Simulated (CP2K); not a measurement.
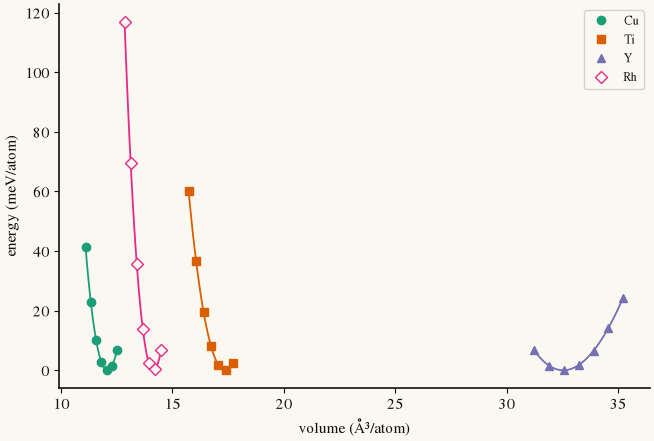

The figure shows the energy against volume, with one curve for each element, for Cu, Rh, Ti and Y (all in space group Fm-3m (No. 225)).

Method: DFT in Gaussian orbitals with a plane-wave density, no spin polarisation; energies at scaled volumes of the given cell, shape and fractions fixed, counted from the fit's minimum, third-order Birch-Murnaghan fit (CP2K 2026.2). Level: PBE.

occupations Fermi–Dirac; smearing width 0.05 eV; potentials GTH PBE with UZH TZVP basis; density cutoff 6123 eV.

Settings that differ: Cu: k mesh 13×13×13; Ti: k mesh 11×11×11; Y: k mesh 9×9×9; Rh: k mesh 12×12×12.

The numbers behind the figure:

Cu:
```
volume (Å³/atom)  energy (meV/atom)
           11.10              41.20
           11.34              22.75
           11.57              10.08
           11.81               2.71
           12.05               0.04
           12.28               1.55
           12.52               6.79
```

Ti:
```
volume (Å³/atom)  energy (meV/atom)
           15.73              60.12
           16.06              36.71
           16.40              19.67
           16.73               8.19
           17.07               1.77
           17.40              -0.01
           17.73               2.46
```

Y:
```
volume (Å³/atom)  energy (meV/atom)
           31.25               6.67
           31.91               1.54
           32.58               0.00
           33.24               1.77
           33.91               6.56
           34.57              14.16
           35.23              24.34
```

Rh:
```
volume (Å³/atom)  energy (meV/atom)
           12.85                117
           13.12                 70
           13.40                 36
           13.67                 14
           13.94                  2
           14.22                  0
           14.49                  7
```

Timing: 4 timed runs behind this (PBE equation of state) took 5.9 to 25 min of wall time each, on one thread of Arm Neoverse V1 or Arm Neoverse V2. The hosts were shared with other jobs.
